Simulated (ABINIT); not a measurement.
HgS: positron calculation (part 1 of 2)

- system: HgS (F-43m, 2 atoms in the cell)
- method: Kohn-Sham DFT of a periodic cell, LDA, JTH PAW LDA v2.0, no spin polarisation (ABINIT 10.8.3)

The structure derives from an entry of the Crystallography Open Database.

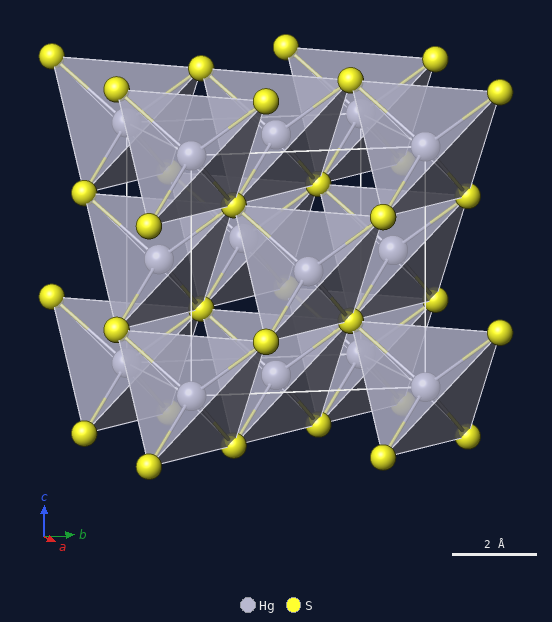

*The structure (polyhedral view of the cell 4 times as large as that of the calculation, set on its symmetry axes, seen slightly off an axis; polyhedra are completed across the faces of the cell).*

## Results in brief

| quantity | value |
| --- | --- |
| outcome | converged |
| space group (tolerance 0.01 Å) | F-43m (216) |
| electrons treated | 18 |
| free energy | −1435.8720 eV |
| positron lifetime (one of the program's estimates) | 236.2 ps |
| Fermi energy | 3.189 eV |
| gap on the k-point mesh | none (metallic) |
| pressure | −1.21 GPa |
| largest force (length of the vector) | under 0.001 eV/Å |
| hardware | 1 thread of Arm Neoverse V1, 24 GiB of memory available, shared host |

## Remarks

Points of doubt noted for this run: PAW basis incomplete for positron. Spin–orbit coupling is left out, which matters for Hg.

## Input file
```
# Datasets
ndtset 2

# Pseudopotentials
pp_dirpath "./"
pseudos "Hg.LDA_PW-JTH.xml, S.LDA_PW-JTH.xml"

# Structure
acell 3*1.0
rprim
     0.0000000000     5.5290551817     5.5290551817
     5.5290551817     0.0000000000     5.5290551817
     5.5290551817     5.5290551817     0.0000000000
ntypat 2
znucl 80 16
natom 2
typat 1 2
xred
            0.0            0.0            0.0
            3/4            3/4            3/4

# Plane-wave basis
ecut 15.0
pawecutdg 30.0

# Exchange and correlation
ixc 7

# SCF cycle
nstep 80

# Output
iomode 3
prteig 0
prtebands 0
prtwf 0

# Dataset 1: electrons
kptopt1 1
ngkpt1 6 6 6
nshiftk1 1
shiftk1 0.0 0.0 0.0
nband1 13
occopt1 3
tsmear1 0.05 eV
tolvrs1 1.0e-10
prtden1 1

# Dataset 2: positron in the electrons' density
positron2 1
ixcpositron2 11
getden2 1
kptopt2 0
nkpt2 1
kpt2 0.0 0.0 0.0
nband2 1
occopt2 2
occ2 1.0
posocc2 1.0
toldfe2 1.0e-9
optforces2 0
optstress2 0
prtden2 0
```

Launched with:
```bash
abinit run.abi > log 2>&1
```

## Output
```
.Version 10.8.3 of ABINIT
 DATASET    1 : space group F-4 3 m (#216); Bravais cF (face-center cubic)
================================================================================
 Values of the parameters that define the memory need for DATASET  1.
     intxc =       0    ionmov =       0      iscf =      17    lmnmax =      18
     lnmax =       6     mgfft =      30  mpssoang =       3    mqgrid =    3001
     natom =       2  nloc_mem =       2    nspden =       1   nspinor =       1
    nsppol =       1      nsym =      24    n1xccc =       1    ntypat =       2
    occopt =       3   xclevel =       1
       mpw =         955          nfft =       27000          nkpt =          16
 PAW method is used; the additional fine FFT grid is defined by:
   mgfftf=        40    nfftf =     64000
================================================================================
================================================================================

 DATASET    2 : space group F-4 3 m (#216); Bravais cF (face-center cubic)
================================================================================
 Values of the parameters that define the memory need for DATASET  2.
     intxc =       0    ionmov =       0      iscf =      17    lmnmax =      18
     lnmax =       6     mgfft =      30  mpssoang =       3    mqgrid =    3001
     natom =       2  nloc_mem =       2    nspden =       1   nspinor =       1
    nsppol =       1      nsym =      24    n1xccc =       1    ntypat =       2
    occopt =       2   xclevel =       1
       mpw =         471          nfft =       27000          nkpt =           1
 PAW method is used; the additional fine FFT grid is defined by:
   mgfftf=        40    nfftf =     64000
================================================================================
================================================================================

--------------------------------------------------------------------------------
------------- Echo of variables that govern the present computation ------------
--------------------------------------------------------------------------------
 -outvars: echo values of preprocessed input variables --------
            acell      1.0000000000E+00  1.0000000000E+00  1.0000000000E+00 Bohr
              amu      2.00590000E+02  3.20660000E+01
             ecut      1.50000000E+01 Hartree
           getden1          0
           getden2          1
              ixc           7
      ixcpositron1          1
      ixcpositron2         11
           jdtset        1    2
           kptopt1          1
           kptopt2          0
         kptrlatt        6    0    0      0    6    0      0    0    6
          kptrlen1     4.69155890E+01
          kptrlen2     3.00000000E+01
            natom           2
            nband1         13
            nband2          1
           ndtset           2
            ngfft          30      30      30
          ngfftdg          40      40      40
             nkpt1         16
             nkpt2          1
            nstep          80
             nsym          24
           ntypat           2
           occopt1          3
           occopt2          2
        optforces1          2
        optforces2          0
        optstress1          1
        optstress2          0
        pawecutdg      3.00000000E+01 Hartree
         positron1          0
         positron2          1
           prtden1          1
           prtden2          0
        prtebands           0
           prteig           0
            prtwf           0
            rprim      0.0000000000E+00  5.5290551817E+00  5.5290551817E+00
                       5.5290551817E+00  0.0000000000E+00  5.5290551817E+00
                       5.5290551817E+00  5.5290551817E+00  0.0000000000E+00
           shiftk1     0.00000000E+00  0.00000000E+00  0.00000000E+00
           shiftk2     5.00000000E-01  5.00000000E-01  5.00000000E-01
          spgroup         216
           toldfe1     0.00000000E+00 Hartree
           toldfe2     1.00000000E-09 Hartree
           tolvrs1     1.00000000E-10
           tolvrs2     0.00000000E+00
           tsmear1     1.83746611E-03 Hartree
           tsmear2     1.00000000E-02 Hartree
            typat      1  2
           useylm           1
           xangst      0.0000000000E+00  0.0000000000E+00  0.0000000000E+00
                       4.3887749970E+00  4.3887749970E+00  4.3887749970E+00
            xcart      0.0000000000E+00  0.0000000000E+00  0.0000000000E+00
                       8.2935827725E+00  8.2935827725E+00  8.2935827725E+00
             xred      0.0000000000E+00  0.0000000000E+00  0.0000000000E+00
                       7.5000000000E-01  7.5000000000E-01  7.5000000000E-01
            znucl       80.00000   16.00000

================================================================================

 chkinp: Checking input parameters for consistency, jdtset=   1.

 chkinp: Checking input parameters for consistency, jdtset=   2.

================================================================================
== DATASET  1 ==================================================================

--- !DatasetInfo
iteration_state: {dtset: 1, }
dimensions: {natom: 2, nkpt: 16, mband: 13, nsppol: 1, nspinor: 1, nspden: 1, mpw: 955, }
cutoff_energies: {ecut:  15.0, pawecutdg:  30.0, }
electrons: {nelect:   1.80000000E+01, charge:   0.00000000E+00, occopt:   3.00000000E+00, tsmear:   1.83746611E-03, }
meta: {optdriver: 0, ionmov: 0, optcell: 0, iscf: 17, paral_kgb: 0, }
...

 Exchange-correlation functional for the present dataset will be:
  LDA: Perdew-Wang 92 LSD fit to Ceperley-Alder data - ixc=7
  J.P.Perdew and Y.Wang, PRB 45, 13244 (1992)

 Real(R)+Recip(G) space primitive vectors, cartesian coordinates (Bohr,Bohr^-1):
 R(1)=  0.0000000  5.5290552  5.5290552  G(1)= -0.0904314  0.0904314  0.0904314
 R(2)=  5.5290552  0.0000000  5.5290552  G(2)=  0.0904314 -0.0904314  0.0904314
 R(3)=  5.5290552  5.5290552  0.0000000  G(3)=  0.0904314  0.0904314 -0.0904314
 Unit cell volume ucvol=  3.3805142E+02 bohr^3
 Angles (23,13,12)=  6.00000000E+01  6.00000000E+01  6.00000000E+01 degrees

 Coarse grid specifications (used for wave-functions):

 getcut: wavevector=  0.0000  0.0000  0.0000  ngfft=  30  30  30
         ecut(hartree)=     15.000   => boxcut(ratio)=   2.20306

 getcut : COMMENT -
  Note that boxcut > 2.2 ; recall that boxcut=Gcut(box)/Gcut(sphere) = 2
  is sufficient for exact treatment of convolution.
  Such a large boxcut is a waste : you could raise ecut
  e.g. ecut=   18.200547 Hartrees makes boxcut=2

 Fine grid specifications (used for densities):

 getcut: wavevector=  0.0000  0.0000  0.0000  ngfft=  40  40  40
         ecut(hartree)=     30.000   => boxcut(ratio)=   2.07476

--- Pseudopotential description ------------------------------------------------
- pspini: atom type   1  psp file is ./Hg.LDA_PW-JTH.xml
 Pseudopotential format is: paw10
 basis_size (lnmax)=  6 (lmn_size= 18), orbitals=   0   0   1   1   2   2
 Spheres core radius: rc_sph= 2.40020299
 Shapefunction is SIN type: shapef(r)=[sin(pi*r/rshp)/(pi*r/rshp)]**2
 Radius for shape functions =  2.25617906
 Compensation charge density is not taken into account in XC energy/potential

- pspini: atom type   2  psp file is ./S.LDA_PW-JTH.xml
 Pseudopotential format is: paw10
 basis_size (lnmax)=  4 (lmn_size=  8), orbitals=   0   0   1   1
 Spheres core radius: rc_sph= 1.90380259
 Shapefunction is SIN type: shapef(r)=[sin(pi*r/rshp)/(pi*r/rshp)]**2
 Radius for shape functions =  1.40128485
 Compensation charge density is not taken into account in XC energy/potential

   8.00075118E+02                                ecore*ucvol(ha*bohr**3)
--------------------------------------------------------------------------------

================================================================================

--- !BeginCycle
iteration_state: {dtset: 1, }
solver: {iscf: 17, nstep: 80, nline: 4, wfoptalg: 10, }
tolerances: {tolvrs: 1.00E-10, }
...

     iter   Etot(hartree)      deltaE(h)  residm     nres2
 ETOT  1  -52.669041690582    -5.267E+01 1.413E-01 6.637E+00
 ETOT  2  -52.815289936433    -1.462E-01 4.678E-03 6.961E+00
 ETOT  3  -52.773198063969     4.209E-02 1.904E-03 2.729E+00
 ETOT  4  -52.764549105352     8.649E-03 2.002E-03 4.008E-01
 ETOT  5  -52.768998874537    -4.450E-03 3.950E-04 8.489E-01
 ETOT  6  -52.768120024590     8.788E-04 3.884E-04 4.441E-01
 ETOT  7  -52.768395088447    -2.751E-04 5.702E-05 3.306E-01
 ETOT  8  -52.767279693275     1.115E-03 1.054E-04 1.253E-01
 ETOT  9  -52.769037955808    -1.758E-03 5.687E-05 4.938E-01
 ETOT 10  -52.769630499533    -5.925E-04 3.457E-05 6.711E-01
 ETOT 11  -52.770050435671    -4.199E-04 6.923E-06 8.519E-01
 ETOT 12  -52.767652997283     2.397E-03 7.073E-05 2.118E-01
 ETOT 13  -52.767423607068     2.294E-04 1.230E-05 8.247E-02
 ETOT 14  -52.767348534481     7.507E-05 6.768E-06 2.744E-02
 ETOT 15  -52.767267302986     8.123E-05 3.767E-05 2.135E-03
 ETOT 16  -52.767367143055    -9.984E-05 3.210E-06 1.536E-02
 ETOT 17  -52.767335570365     3.157E-05 9.798E-07 5.964E-03
 ETOT 18  -52.767314703538     2.087E-05 2.213E-06 1.047E-05
 ETOT 19  -52.767321666105    -6.963E-06 3.156E-07 3.642E-05
 ETOT 20  -52.767321744743    -7.864E-08 9.053E-08 3.714E-06
 ETOT 21  -52.767322209474    -4.647E-07 2.609E-08 1.145E-04
 ETOT 22  -52.767322157934     5.154E-08 1.016E-08 1.190E-04
 ETOT 23  -52.767321893725     2.642E-07 1.787E-08 4.402E-05
 ETOT 24  -52.767321788735     1.050E-07 3.560E-09 7.789E-06
 ETOT 25  -52.767321940175    -1.514E-07 7.324E-09 3.817E-05
 ETOT 26  -52.767321868052     7.212E-08 1.010E-09 2.074E-05
 ETOT 27  -52.767321808157     5.989E-08 1.940E-08 5.251E-06
 ETOT 28  -52.767321819133    -1.098E-08 3.260E-09 5.173E-06
 ETOT 29  -52.767321819302    -1.692E-10 4.611E-09 1.555E-06
 ETOT 30  -52.767321813239     6.063E-09 1.555E-09 4.601E-07
 ETOT 31  -52.767321816234    -2.994E-09 2.486E-10 1.310E-06
 ETOT 32  -52.767321813652     2.581E-09 8.840E-11 4.265E-07
 ETOT 33  -52.767321812551     1.101E-09 1.595E-10 1.919E-08
 ETOT 34  -52.767321812820    -2.687E-10 2.439E-11 8.213E-09
 ETOT 35  -52.767321812861    -4.107E-11 1.444E-11 9.539E-09
 ETOT 36  -52.767321812838     2.273E-11 1.126E-11 5.163E-10
 ETOT 37  -52.767321812988    -1.501E-10 1.727E-11 3.795E-08
 ETOT 38  -52.767321812968     2.004E-11 1.948E-12 4.162E-08
 ETOT 39  -52.767321812894     7.395E-11 2.779E-12 2.221E-08
 ETOT 40  -52.767321812820     7.419E-11 8.273E-12 4.287E-10
 ETOT 41  -52.767321812844    -2.365E-11 8.982E-13 4.641E-11

 At SCF step   41       nres2   =  4.64E-11 < tolvrs=  1.00E-10 =>converged.

 Cartesian components of stress tensor (hartree/bohr^3)
  sigma(1 1)=  4.10239945E-05  sigma(3 2)=  0.00000000E+00
  sigma(2 2)=  4.10239945E-05  sigma(3 1)=  0.00000000E+00
  sigma(3 3)=  4.10239945E-05  sigma(2 1)=  0.00000000E+00

--- !ResultsGS
iteration_state: {dtset: 1, }
comment   : Summary of ground state results
lattice_vectors:
- [  0.0000000,   5.5290552,   5.5290552, ]
- [  5.5290552,   0.0000000,   5.5290552, ]
- [  5.5290552,   5.5290552,   0.0000000, ]
lattice_lengths: [   7.81926,    7.81926,    7.81926, ]
lattice_angles: [ 60.000,  60.000,  60.000, ] # degrees, (23, 13, 12)
lattice_volume:   3.3805142E+02
convergence: {deltae: -2.365E-11, res2:  4.641E-11, residm:  8.982E-13, diffor: null, }
etotal    :  -5.27673218E+01
entropy   :   0.00000000E+00
fermie    :   1.17180995E-01
cartesian_stress_tensor: # hartree/bohr^3
- [  4.10239945E-05,   0.00000000E+00,   0.00000000E+00, ]
- [  0.00000000E+00,   4.10239945E-05,   0.00000000E+00, ]
- [  0.00000000E+00,   0.00000000E+00,   4.10239945E-05, ]
pressure_GPa:  -1.2070E+00
xred      :
- [  0.0000E+00,   0.0000E+00,   0.0000E+00, Hg]
- [  7.5000E-01,   7.5000E-01,   7.5000E-01,  S]
cartesian_forces: # hartree/bohr
- [ -1.90234046E-31,  -1.90234046E-31,   5.70702139E-31, ]
- [  1.90234046E-31,   1.90234046E-31,  -5.70702139E-31, ]
force_length_stats: {min:   6.30934954E-31, max:   6.30934954E-31, mean:   6.30934954E-31, }
...

 Integrated electronic density in atomic spheres:
 ------------------------------------------------
 Atom  Sphere_radius  Integrated_density
    1        2.40020          9.95056170
    2        1.90380          3.49892003

================================================================================
```
